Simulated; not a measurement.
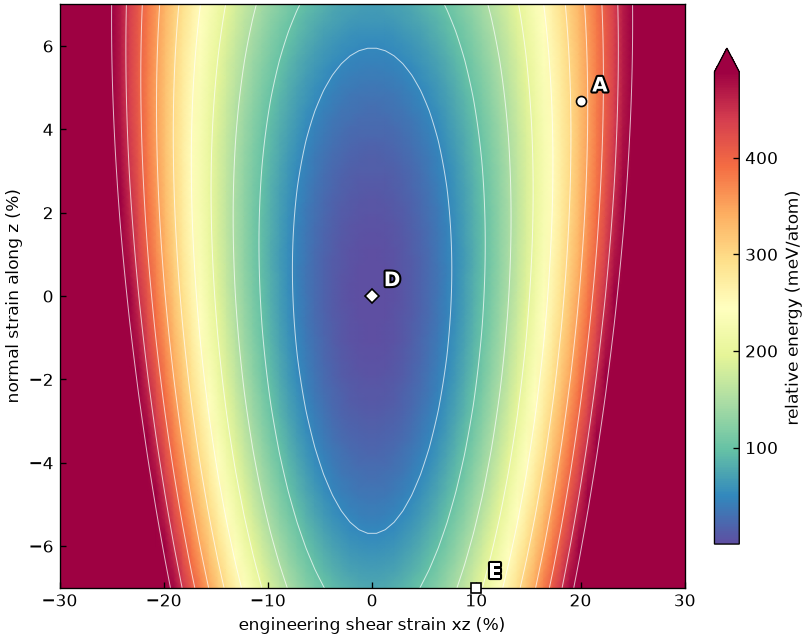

BN (F-43m, No. 216; 2 atoms in the cell). The energy is mapped over two homogeneous strains. The first coordinate is: engineering shear strain xz; the second: normal strain along z. Nothing is relaxed (fractional coordinates fixed). The grid has 7 × 7 points; 28 points were computed and 21 follow by symmetry. Points are written as (first, second). All energies are given in meV/atom relative to the lowest grid point. The band gap closes in part of the range. Level of theory: DFT LDA, scalar-relativistic, plane waves, PAW. Settings: cutoff 520 eV, k-mesh 12×12×12, gaussian smearing 0.05 eV, no spin polarisation.

In the figure: a smooth colour map with a few white contour lines, one colour for all values above the top of the scale, lettered points. Between grid points the surface is interpolated.

### Which space group has the cell at each letter?

A: C2; D: F-43m; E: C2.

### What kind of point is each of A, D: minimum, saddle, maximum or slope?

A: on a slope; D: minimum. (In these two coordinates alone; a stationary point may lie a little off the grid point.)

### Rank the lettered points by energy, lowest first.

D (0 meV/atom), E (187 meV/atom), A (328 meV/atom).

PAW datasets: the set soft_1.

Run time: the run behind this (2 atoms in its input) took 4.8 min on one thread of Arm Neoverse N1. The command was `dft run input.yaml --threads 1 --pin off --max-ram 2048MiB --backend cpu --events-out ev --progress --plain --runs-dir out`. The host was shared with other jobs. The program was a development build.
